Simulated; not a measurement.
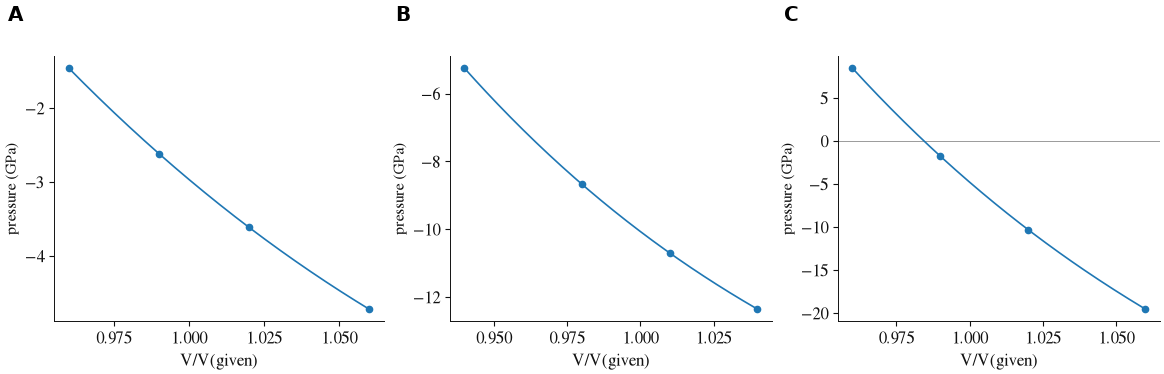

Each panel shows the pressure against V/V(given) for one of these solids: Cu₂Se, F-43m (No. 216), 16.6 Å³/atom; Li₂S, Fm-3m (No. 225), 15.5 Å³/atom; PIr₂, Fm-3m (No. 225), 14.1 Å³/atom.

Method: periodic Kohn-Sham DFT of a crystal at fixed atoms, scaled to the stated factor times the given cell; pressure positive in compression, energy less spherical unpolarised free atoms. Level: LDA.

**Which panel belongs to which solid?**

A is Li₂S (pressure from −4.721 GPa to −1.460 GPa); B is Cu₂Se (pressure from −12.360 GPa to −5.246 GPa); C is PIr₂ (pressure from −19.6 GPa to 8.5 GPa).

For Cu₂Se, limits of the calculation: the volumes run don't bracket the minimum of the energy, so any equilibrium value is extrapolated.

For Li₂S, limits of the calculation: the volumes run don't bracket the minimum of the energy, so any equilibrium value is extrapolated.

For PIr₂, limits of the calculation: no spin-orbit coupling on heavy atoms.

Timing: 12 timed runs behind this (inputs of 3 atoms) took 2.6 to 31 s of wall time each (median 9.7 s), on one thread of Arm Neoverse V1 or Intel Xeon 6975P-C (Granite Rapids). The hosts were shared with other jobs. The program was a development build.
